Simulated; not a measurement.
**SiO$_{2}$: density, localisation and related maps**

The calculation's input:

```
crystal:
  lattice:
    - [4.1854060871, 0.0, 0.0]
    - [0.0, 4.1854060871, 0.0]
    - [0.0, 0.0, 2.6687449852]
  atoms:
    - { symbol: Si, position: [0.5, 0.5, 0.5187353982] }
    - { symbol: Si, position: [0.0, 0.0, 0.0] }
    - { symbol: O, position: [0.6938852015, 0.6938852015, 0.0] }
    - { symbol: O, position: [0.1938852015, 0.8061147985, 0.5] }
    - { symbol: O, position: [0.3061147985, 0.3061147985, 0.0] }
    - { symbol: O, position: [0.8061147985, 0.1938852015, 0.5] }
basis:
  ecutwfc: 500
kpoints:
  mp_grid: { grid: [6, 6, 8] }
hamiltonian:
  xc: r2scan
scf:
  occupations: { method: gaussian, width: 0.05 }
output:
  forces: true
  stress: true
  eigenvalues: true
  write_density: true
  write_potential: true
  elf: true
  volumetric_format: npy
```

Command:

```sh
dft run input.yaml --threads 1 --pin off --max-ram 2560MiB --backend cpu --events-out ev --progress --plain --runs-dir out
```

Below, planes, directions and counts refer to the conventional cell (a = 5.92 Å, b = 5.92 Å, c = 2.67 Å, α = 90.00°, β = 90.00°, γ = 90.00°).

Space group Cmm2; a structure from a database of computed crystals, not necessarily the ambient phase; changed on purpose from its base cell (atom 1 (Si) moved +0.050 A along Cartesian [0 0 1]); not relaxed (largest force 1.2 eV/Å).

Computed with an electronic-structure code, DFT r2SCAN, scalar-relativistic, plane waves, PAW.

In a PAW calculation such maps are meaningful between the atoms, not at the nuclei.

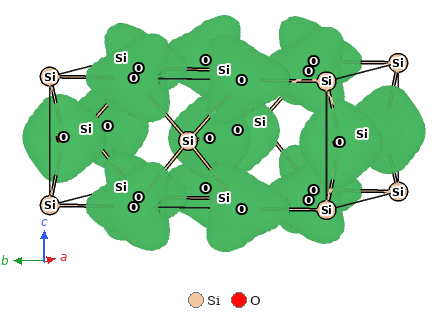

Figure 1. Isosurface of the electron localisation function at 0.75 (green), seen at an oblique angle. Core shells and regions of very low density are left out. Sticks mark near contacts.

Q: Identify the bonds, lone pairs and shells in this picture.

A: The ELF exceeds this value in eight regions on O in which the atom's valence shell and bonds are merged, counted in one cell of 12 atoms. Regions shared between cells count once.


Si–O (1.72 Å): the ELF peaks at about 0.85 between the atoms. Si–O (1.80 Å): the ELF peaks at about 0.85 between the atoms.

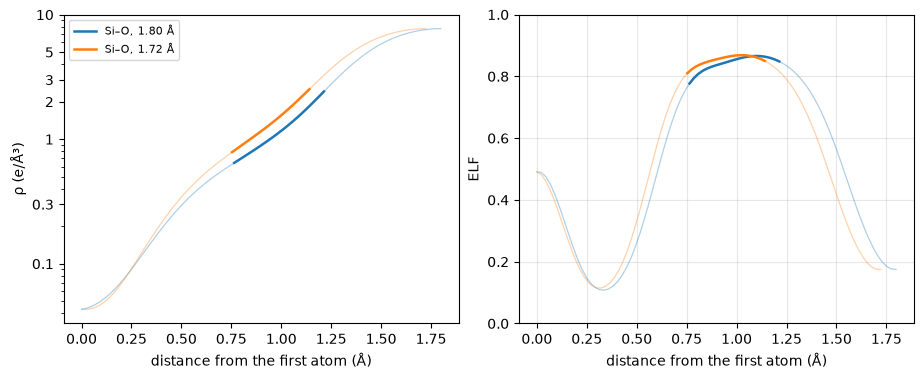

Figure 2. Valence electron density and electron localisation function along straight lines between neighbouring atoms. Thin, pale parts lie inside the atomic spheres.

Q: Compare the contacts.

A: Si–O (1.80 Å): ρ is about 0.89 e/Å³ halfway; the ELF peaks at about 0.85 between the atoms.
Si–O (1.72 Å): ρ is about 1 e/Å³ halfway; the ELF peaks at about 0.85 between the atoms.

Q: Metal or insulator at this level of theory?

A: It is gapped, with a Kohn–Sham gap of 6.5 eV on the k-point mesh (the band edges may lie off the mesh, which would make the gap smaller).

Cost: the r2SCAN single point behind this (6 atoms in its input) took 8.8 s of wall time on one thread of Intel Xeon 6975P-C (Granite Rapids), with a peak memory of 0.46 GiB. The host was shared with other jobs. The program was a development build.
